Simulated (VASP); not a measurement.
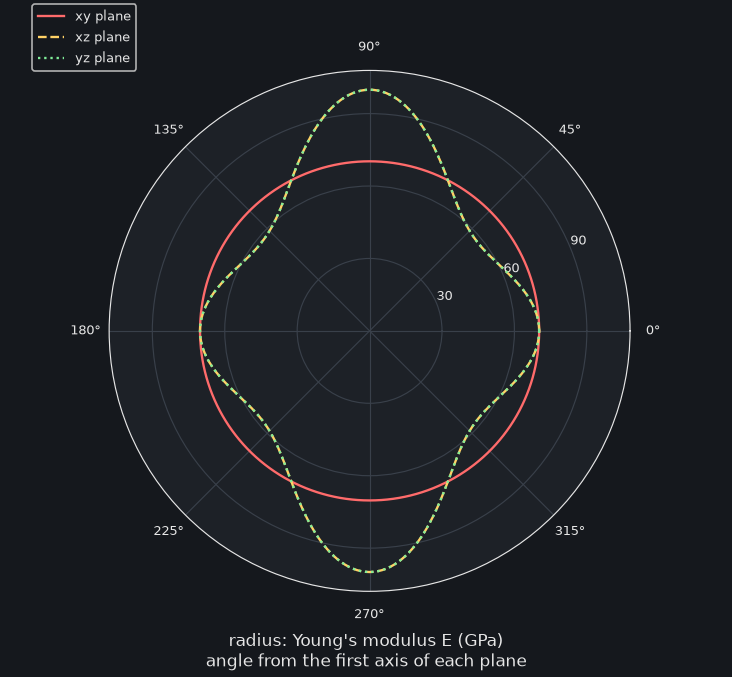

The picture above shows the Young's modulus as a function of direction in the xy, xz and yz planes.

Method: plane-wave DFT, no spin polarisation; elastic constants in Voigt order on the axes of the given cell (VASP 6.6.1). Level: LDA.

For which of these solids was it computed?
A. YSb, Fm-3m (No. 225), 27.9 Å³/atom
B. BaS, Fm-3m (No. 225), 31.3 Å³/atom
C. InAs, P6_3mc (No. 186), 27.5 Å³/atom

Answer. C, InAs: E along x, y, z: 70.2, 70.2, 99.9 GPa. The others give: BaS, E along x, y, z: 113, 113, 113 GPa; YSb, E along x, y, z: 160, 160, 160 GPa.

Timing: 3 timed runs behind this (LDA elastic-constant; inputs of 2 to 4 atoms) took 1.8 to 17 min of wall time each, on one MPI rank of various Intel Xeon processors. The hosts were shared with other jobs, which can slow a run.
